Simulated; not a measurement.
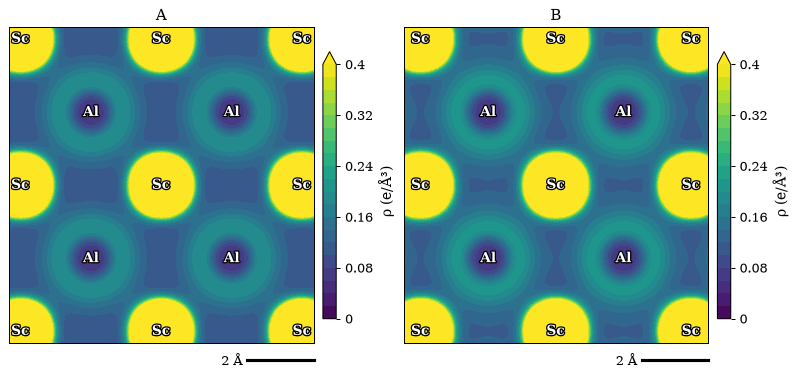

ScAl3. The valence electron density of two cells that differ in size and shape, on the (010) plane of each (indices in the axes of the calculation cell), at one length scale and on one colour scale; one has 18.2 and the other 19.7 Å³ an atom.

Space group P4/mmm; a cell that goes back to a database of computed crystals (as listed there, or changed since), not necessarily the ambient phase.

Method: DFT PBEsol, scalar-relativistic, plane waves, PAW.

The density is the valence pseudo-density of a PAW calculation; it isn't the true density close to the nuclei.

The larger cell:

```
CELL_PARAMETERS angstrom
4.23415 0.00000 0.00000
0.00000 4.23415 0.00000
0.00000 0.00000 4.39700
ATOMIC_POSITIONS crystal
Sc 0.00000 0.00000 0.00000
Al 0.50000 0.00000 0.50000
Al 0.00000 0.50000 0.50000
Al 0.50000 0.50000 0.00000
```

The smaller cell: a = 4.071 Å, b = 4.071 Å, c = 4.397 Å, α = 90.00°, β = 90.00°, γ = 90.00°.

Question: Which panel shows the smaller cell, and what does the compression change?

Answer: Panel B is the smaller cell, by 8 % in volume. From the larger cell to the smaller, one Sc–Al contact goes from 3.05 to 3.00 Å, and the density at its midpoint from 0.14 to 0.16 e/Å³; the pressure goes from −10 to −6 GPa.

Run times: of two timed runs behind this (PBEsol single point; inputs of 4 atoms), the shorter needed 7.5 s of wall time and the longer 7.6 s, on 2 threads of Arm Neoverse V2. Launch command: `dft run input.yaml --threads 2 --pin off --max-ram 5120MiB --backend cpu --events-out ev --progress --plain --runs-dir out`. The hosts were shared, and the program was a development build.
